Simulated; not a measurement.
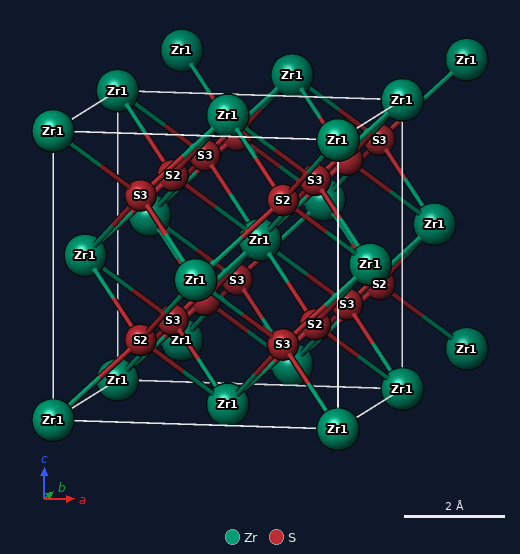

This is a symmetric starting cell of ZrS₂ (made from another compound by putting S in place of O). Style: ball-and-stick. Shown: the conventional cell (4 times the calculation's cell), repeated 1 × 2 × 1 with one cell outlined, slightly off an axis. Lengths and directions refer to the drawn axes.

All numbers below come from DFT PBEsol, scalar-relativistic, plane waves, PAW. (plane-wave cutoff 420 eV; k-point mesh 14 × 14 × 14; occupations gaussian; smearing width 0.1 eV; no spin polarisation)

Change: All lengths are scaled by −3.6 % (volume −10.4 %), the atoms keeping their fractional coordinates. No relaxation follows. The starting cell wasn't computed here and needn't be at equilibrium, so pressure and forces aren't due to the change alone.

Question: What does the calculation give for the changed structure?

Answer: The pressure is 54.1 GPa (not all of it need come from the change, since the unchanged cell can be under pressure at this level too). All forces vanish by symmetry. Among the bonded contacts that change: S–Zr 2.530 → 2.440 Å. The space group stays Fm-3m (No. 225).

The changed structure in the same view:

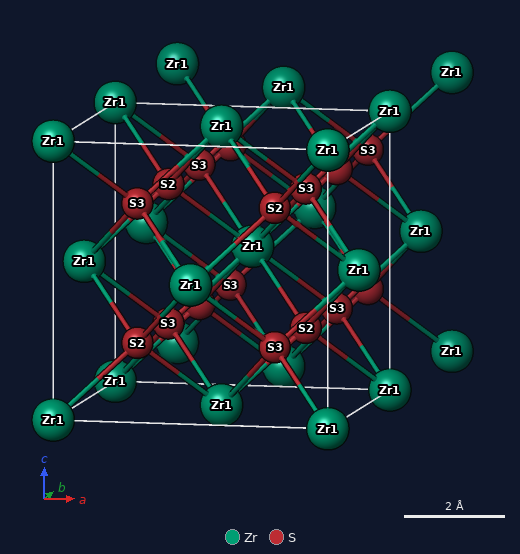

Run time: the PBEsol single point behind this (3 atoms in its input) took 2.9 s of wall time on one thread (processor not recorded). The program was a development build.
